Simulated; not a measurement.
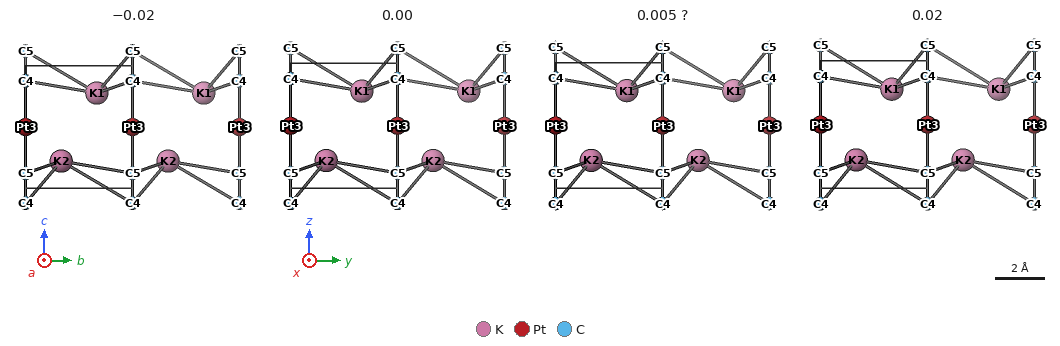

Energy scan for a crystal of K₂PtC₂ (P-3m1), in which the cell is strained along z alone, with the atoms kept at their fractional coordinates. x, y and z are the Cartesian axes of the input. Style: ball-and-stick. Shown: the cell of the calculation, repeated 1 × 2 × 1 with one cell outlined, along the a axis.

Computed with DFT LDA, scalar-relativistic, plane waves, PAW. Set-up: plane-wave cutoff 420 eV; k-point mesh 6 × 6 × 6; occupations gaussian; smearing width 0.05 eV; no spin polarisation. Energies (free energies at the smearing named) are counted from the cell as listed in its source, which wasn't relaxed.

| strain | E − E(ref) (meV/atom) |
| --- | --- |
| −0.0200 | 4.0 |
| −0.0150 | 0.4 |
| −0.0100 | −1.4 |
| −0.0050 | −1.5 |
| 0.0000 | 0.0 |
| 0.0050 | ? |
| 0.0100 | 7.6 |
| 0.0150 | 13.5 |
| 0.0175 | 17.0 |
| 0.0200 | 20.8 |

Question: One row is withheld. What is its energy?

Answer: A straight line between the two neighbours gives 3.8 meV/atom. A cubic through the four nearest rows (−0.0050, 0.0000, 0.0100, 0.0150) gives, with Lagrange weights, (−0.1667)(−1.5) + (0.6667)(0.0) + (0.6667)(7.6) + (−0.1667)(13.5) = 3.1 meV/atom. The calculation gives 3.0 meV/atom, so the cubic is 0.1 meV/atom too high and the straight line 0.8 meV/atom too high, as the curve bends upwards here.

The whole profile:

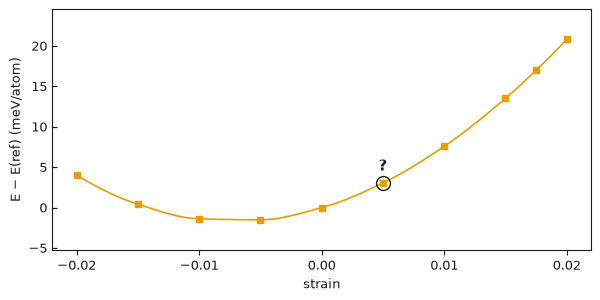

Time and hardware: 10 of the runs behind this (LDA single point; inputs of 5 atoms) took 4.7 to 5.3 s of wall time each (median 4.8 s), on one thread (processor not recorded). The program was a development build.
